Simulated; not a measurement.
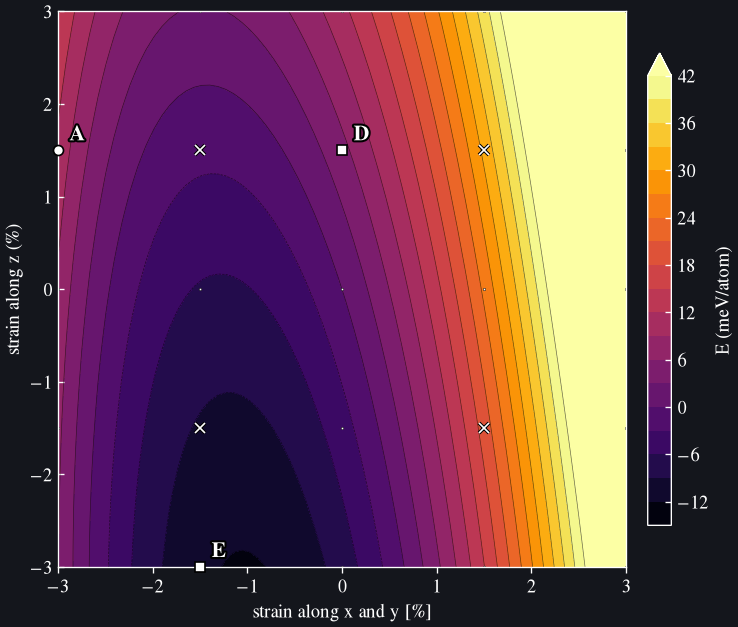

BaCO₃ (R3m, No. 160; 5 atoms in the cell). The cell is strained homogeneously, by one strain along x and y and another along z, with fractional coordinates fixed (x along [1 0 0], z along [0 0 1] of the conventional cell). First axis: strain along x and y. Second axis: strain along z. The scan uses a 5 × 5 grid. At 4 points there is no value. Points are written as (first, second). Energies: meV/atom, counted from the unstrained cell. The reference cell is the one listed in the database, not relaxed at this level. All numbers below come from DFT LDA, scalar-relativistic, plane waves, PAW. Settings: cutoff 420 eV, k-mesh 6×6×6, gaussian smearing 0.05 eV, no spin polarisation.

Drawn: filled contours, crosses at grid points without a value, dots at the grid points, one colour for all values above the top of the scale, lettered points. Between grid points the surface is interpolated.

Question: Is D the lowest point of the computed grid?

Answer: No. D lies 16 meV/atom above the lowest grid point, which is at (−1.5 %, −3.0 %).

Question: Rank the lettered points by energy, lowest first.

Answer: E (−11 meV/atom), D (5 meV/atom), A (11 meV/atom).
